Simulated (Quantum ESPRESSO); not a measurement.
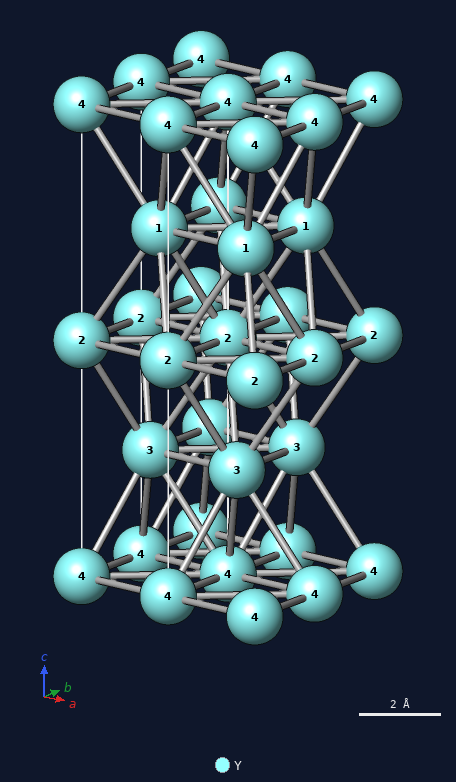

Figure 1. The structure (ball-and-stick view of the cell of the calculation, repeated 2 × 2 × 1, seen slightly off an axis; atoms are numbered from 1 in the order of the input). Near neighbours in the crystal (not all of them lie inside the picture): Y has 12 Y at 3.63 to 3.64 Å.

**Electronic-structure run, with input and output: Y (part 1 of 2)**

- system: Y (P6₃/mmc, 4 atoms in the cell)
- method: Kohn-Sham DFT of a periodic cell, AM05, PseudoDojo 0.4.1 SR PBE standard, no spin polarisation (Quantum ESPRESSO 7.5)

The structure derives from a Materials Project entry.

**The input**
```
&CONTROL
  calculation = 'scf'
  prefix = 'pwscf'
  outdir = './tmp'
  pseudo_dir = './pseudo'
  tprnfor = .true.
  tstress = .true.
  disk_io = 'low'
/
&SYSTEM
  ibrav = 0
  nat = 4
  ntyp = 1
  ecutwfc = 72
  nbnd = 31
  input_dft = 'XC-000I-000I-120L-135L-000I-000I'
  occupations = 'smearing'
  smearing = 'fd'
  degauss = 0.00367493
/
&ELECTRONS
  conv_thr = 8d-10
  electron_maxstep = 120
  mixing_beta = 0.5
/
ATOMIC_SPECIES
Y     88.9058 Y.upf
CELL_PARAMETERS angstrom
   3.6425441402    0.0000000000    0.0000000000
  -1.8212720701    3.1545357598    0.0000000000
   0.0000000000    0.0000000000   11.8441303500
ATOMIC_POSITIONS angstrom
Y      1.8212720703    1.0515119198    8.8830977625
Y      0.0000000000    0.0000000000    5.9220651750
Y     -0.0000000002    2.1030238400    2.9610325875
Y      0.0000000000    0.0000000000    0.0000000000
K_POINTS automatic
8 8 3 0 0 0
```

**File bands.in**
```
&CONTROL
  calculation = 'bands'
  prefix = 'pwscf'
  outdir = './tmp'
  pseudo_dir = './pseudo'
  disk_io = 'low'
  verbosity = 'high'
/
&SYSTEM
  ibrav = 0
  nat = 4
  ntyp = 1
  ecutwfc = 72
  nbnd = 31
  input_dft = 'XC-000I-000I-120L-135L-000I-000I'
  occupations = 'smearing'
  smearing = 'fd'
  degauss = 0.00367493
/
&ELECTRONS
  conv_thr = 1d-08
  electron_maxstep = 120
  mixing_beta = 0.5
  diago_full_acc = .true.
/
ATOMIC_SPECIES
Y     88.9058 Y.upf
CELL_PARAMETERS angstrom
   3.6425441402    0.0000000000    0.0000000000
  -1.8212720701    3.1545357598    0.0000000000
   0.0000000000    0.0000000000   11.8441303500
ATOMIC_POSITIONS angstrom
Y      1.8212720703    1.0515119198    8.8830977625
Y      0.0000000000    0.0000000000    5.9220651750
Y     -0.0000000002    2.1030238400    2.9610325875
Y      0.0000000000    0.0000000000    0.0000000000
K_POINTS crystal
60
 0.0000000000  0.0000000000  0.0000000000 1
 0.0555555556  0.0000000000  0.0000000000 1
 0.1111111111  0.0000000000  0.0000000000 1
 0.1666666667  0.0000000000  0.0000000000 1
 0.2222222222  0.0000000000  0.0000000000 1
 0.2777777778  0.0000000000  0.0000000000 1
 0.3333333333  0.0000000000  0.0000000000 1
 0.3888888889  0.0000000000  0.0000000000 1
 0.4444444444  0.0000000000  0.0000000000 1
 0.5000000000  0.0000000000  0.0000000000 1
 0.4666666667  0.0666666667  0.0000000000 1
 0.4333333333  0.1333333333  0.0000000000 1
 0.4000000000  0.2000000000  0.0000000000 1
 0.3666666667  0.2666666667  0.0000000000 1
 0.3333333333  0.3333333333  0.0000000000 1
 0.3000000000  0.3000000000  0.0000000000 1
 0.2666666667  0.2666666667  0.0000000000 1
 0.2333333333  0.2333333333  0.0000000000 1
 0.2000000000  0.2000000000  0.0000000000 1
 0.1666666667  0.1666666667  0.0000000000 1
 0.1333333333  0.1333333333  0.0000000000 1
 0.1000000000  0.1000000000  0.0000000000 1
 0.0666666667  0.0666666667  0.0000000000 1
 0.0333333333  0.0333333333  0.0000000000 1
 0.0000000000  0.0000000000  0.0000000000 1
 0.0000000000  0.0000000000  0.2500000000 1
 0.0000000000  0.0000000000  0.5000000000 1
 0.0555555556  0.0000000000  0.5000000000 1
 0.1111111111  0.0000000000  0.5000000000 1
 0.1666666667  0.0000000000  0.5000000000 1
 0.2222222222  0.0000000000  0.5000000000 1
 0.2777777778  0.0000000000  0.5000000000 1
 0.3333333333  0.0000000000  0.5000000000 1
 0.3888888889  0.0000000000  0.5000000000 1
 0.4444444444  0.0000000000  0.5000000000 1
 0.5000000000  0.0000000000  0.5000000000 1
 0.4666666667  0.0666666667  0.5000000000 1
 0.4333333333  0.1333333333  0.5000000000 1
 0.4000000000  0.2000000000  0.5000000000 1
 0.3666666667  0.2666666667  0.5000000000 1
 0.3333333333  0.3333333333  0.5000000000 1
 0.3076923077  0.3076923077  0.5000000000 1
 0.2820512821  0.2820512821  0.5000000000 1
 0.2564102564  0.2564102564  0.5000000000 1
 0.2307692308  0.2307692308  0.5000000000 1
 0.2051282051  0.2051282051  0.5000000000 1
 0.1794871795  0.1794871795  0.5000000000 1
 0.1538461538  0.1538461538  0.5000000000 1
 0.1282051282  0.1282051282  0.5000000000 1
 0.1025641026  0.1025641026  0.5000000000 1
 0.0769230769  0.0769230769  0.5000000000 1
 0.0512820513  0.0512820513  0.5000000000 1
 0.0256410256  0.0256410256  0.5000000000 1
 0.0000000000  0.0000000000  0.5000000000 1
 0.5000000000  0.0000000000  0.5000000000 1
 0.5000000000  0.0000000000  0.2500000000 1
 0.5000000000  0.0000000000  0.0000000000 1
 0.3333333333  0.3333333333  0.0000000000 1
 0.3333333333  0.3333333333  0.2500000000 1
 0.3333333333  0.3333333333  0.5000000000 1
```

Machine: 1 thread of Arm Neoverse V1, 24 GiB of memory available, shared host.

Command:
```bash
OMP_NUM_THREADS=1 pw.x -in pw.in > pw.out
OMP_NUM_THREADS=1 pw.x -in bands.in > bands.out
```

**What the program printed**
```
This program is part of the open-source Quantum ESPRESSO suite
     for quantum simulation of materials; please cite
         "P. Giannozzi et al., J. Phys.:Condens. Matter 21 395502 (2009);
         "P. Giannozzi et al., J. Phys.:Condens. Matter 29 465901 (2017);
         "P. Giannozzi et al., J. Chem. Phys. 152 154105 (2020);
          URL
     in publications or presentations arising from this work. More details at

     IMPORTANT: XC functional enforced from input :
     Exchange-correlation= XC-000I-000I-120L-135L-000I-000I
                           (   0   0 120 135   0   0   0)
     Any further DFT definition will be discarded
     Please, verify this is what you really want

     Message from routine setup:
     using ibrav=0 with symmetry is DISCOURAGED, use correct ibrav instead

     G-vector sticks info
     --------------------
     sticks:   dense  smooth     PW     G-vecs:    dense   smooth      PW
     Sum         955     955    265                75823    75823   11477

     Using Slab Decomposition

     bravais-lattice index     =            0
     lattice parameter (alat)  =       6.8834  a.u.
     unit-cell volume          =     918.4173 (a.u.)^3
     number of atoms/cell      =            4
     number of atomic types    =            1
     number of electrons       =        44.00
     number of Kohn-Sham states=           31
     kinetic-energy cutoff     =      72.0000  Ry
     charge density cutoff     =     288.0000  Ry
     scf convergence threshold =      8.0E-10
     mixing beta               =       0.5000
     number of iterations used =            8  plain     mixing
     Exchange-correlation= XC-000I-000I-120L-135L-000I-000I
                           (   0   0 120 135   0   0   0)

     celldm(1)=   6.883411  celldm(2)=   0.000000  celldm(3)=   0.000000
     celldm(4)=   0.000000  celldm(5)=   0.000000  celldm(6)=   0.000000

     crystal axes: (cart. coord. in units of alat)
               a(1) = (   1.000000   0.000000   0.000000 )
               a(2) = (  -0.500000   0.866025   0.000000 )
               a(3) = (   0.000000   0.000000   3.251609 )

     reciprocal axes: (cart. coord. in units 2 pi/alat)
               b(1) = (  1.000000  0.577350 -0.000000 )
               b(2) = (  0.000000  1.154701  0.000000 )
               b(3) = (  0.000000 -0.000000  0.307540 )

     PseudoPot. # 1 for Y  read from file:
     Y.upf
     Pseudo is Norm-conserving + core correction, Zval = 11.0
     Generated using ONCVPSP code by D. R. Hamann
     Using radial grid of 1766 points,  6 beta functions with:
                l(1) =   0
                l(2) =   0
                l(3) =   1
                l(4) =   1
                l(5) =   2
                l(6) =   2

     atomic species   valence    mass     pseudopotential
     Y                11.00    88.90580     Y ( 1.00)

     24 Sym. Ops., with inversion, found (12 have fractional translation)

   Cartesian axes

     site n.     atom                  positions (alat units)
         1        Y      tau(   1) = (   0.5000000   0.2886751   2.4387070  )
         2        Y      tau(   2) = (   0.0000000   0.0000000   1.6258046  )
         3        Y      tau(   3) = (  -0.0000000   0.5773503   0.8129023  )
         4        Y      tau(   4) = (   0.0000000   0.0000000   0.0000000  )

     number of k points=    20  Fermi-Dirac smearing, width (Ry)=  0.0037
                       cart. coord. in units 2pi/alat
        k(    1) = (   0.0000000   0.0000000   0.0000000), wk =   0.0104167
        k(    2) = (   0.0000000   0.0000000   0.1025133), wk =   0.0208333
        k(    3) = (   0.0000000   0.1443376   0.0000000), wk =   0.0625000
        k(    4) = (   0.0000000   0.1443376   0.1025133), wk =   0.1250000
        k(    5) = (   0.0000000   0.2886751   0.0000000), wk =   0.0625000
        k(    6) = (   0.0000000   0.2886751   0.1025133), wk =   0.1250000
        k(    7) = (   0.0000000   0.4330127   0.0000000), wk =   0.0625000
        k(    8) = (   0.0000000   0.4330127   0.1025133), wk =   0.1250000
        k(    9) = (   0.0000000  -0.5773503   0.0000000), wk =   0.0312500
        k(   10) = (   0.0000000  -0.5773503   0.1025133), wk =   0.0625000
        k(   11) = (   0.1250000   0.2165064   0.0000000), wk =   0.0625000
        k(   12) = (   0.1250000   0.2165064   0.1025133), wk =   0.1250000
        k(   13) = (   0.1250000   0.3608439   0.0000000), wk =   0.1250000
        k(   14) = (   0.1250000   0.3608439   0.1025133), wk =   0.2500000
        k(   15) = (   0.1250000   0.5051815   0.0000000), wk =   0.1250000
        k(   16) = (   0.1250000   0.5051815   0.1025133), wk =   0.2500000
        k(   17) = (   0.2500000   0.4330127   0.0000000), wk =   0.0625000
        k(   18) = (   0.2500000   0.4330127   0.1025133), wk =   0.1250000
        k(   19) = (   0.2500000   0.5773503   0.0000000), wk =   0.0625000
        k(   20) = (   0.2500000   0.5773503   0.1025133), wk =   0.1250000

     Dense  grid:    75823 G-vectors     FFT dimensions: (  40,  40, 128)

     WARNING: libxc functional with ID  120 depends
      on external parameters: check the user_guide of
      QE if you need to modify them or to check their
      default values.

     WARNING: libxc functional with ID  135 depends
      on external parameters: check the user_guide of
      QE if you need to modify them or to check their
      default values.

     Initial potential from superposition of free atoms

     starting charge      43.9821, renormalised to      44.0000
     Starting wfcs are   40 randomized atomic wfcs

     Self-consistent Calculation

     iteration #  1     ecut=    72.00 Ry     beta= 0.50
     Davidson diagonalization with overlap
     ethr =  1.00E-02,  avg # of iterations =  2.8

     Threshold (ethr) on eigenvalues was too large:
     Diagonalizing with lowered threshold

     Davidson diagonalization with overlap
     ethr =  4.11E-05,  avg # of iterations =  5.7

     total energy              =    -325.51991270 Ry
     estimated scf accuracy    <       0.03642090 Ry

     iteration #  2     ecut=    72.00 Ry     beta= 0.50
     Davidson diagonalization with overlap
     ethr =  8.28E-05,  avg # of iterations =  2.0

     total energy              =    -325.52299365 Ry
     estimated scf accuracy    <       0.00296670 Ry

     iteration #  3     ecut=    72.00 Ry     beta= 0.50
     Davidson diagonalization with overlap
     ethr =  6.74E-06,  avg # of iterations =  4.5

     total energy              =    -325.52316006 Ry
     estimated scf accuracy    <       0.00416074 Ry

     iteration #  4     ecut=    72.00 Ry     beta= 0.50
     Davidson diagonalization with overlap
     ethr =  6.74E-06,  avg # of iterations =  1.9

     total energy              =    -325.52369611 Ry
     estimated scf accuracy    <       0.00021969 Ry

     iteration #  5     ecut=    72.00 Ry     beta= 0.50
     Davidson diagonalization with overlap
     ethr =  4.99E-07,  avg # of iterations =  4.3

     total energy              =    -325.52372834 Ry
     estimated scf accuracy    <       0.00005433 Ry

     iteration #  6     ecut=    72.00 Ry     beta= 0.50
     Davidson diagonalization with overlap
     ethr =  1.23E-07,  avg # of iterations =  1.9

     total energy              =    -325.52372739 Ry
     estimated scf accuracy    <       0.00001066 Ry

     iteration #  7     ecut=    72.00 Ry     beta= 0.50
     Davidson diagonalization with overlap
     ethr =  2.42E-08,  avg # of iterations =  4.0

     total energy              =    -325.52373042 Ry
     estimated scf accuracy    <       0.00000104 Ry

     iteration #  8     ecut=    72.00 Ry     beta= 0.50
     Davidson diagonalization with overlap
     ethr =  2.36E-09,  avg # of iterations =  3.7

     total energy              =    -325.52373057 Ry
     estimated scf accuracy    <       0.00000006 Ry
```

Timing: the AM05 band structure behind this (4 atoms in its input) took 5.8 min on one thread of Arm Neoverse V1. The machine was shared with other jobs, which can slow a run.
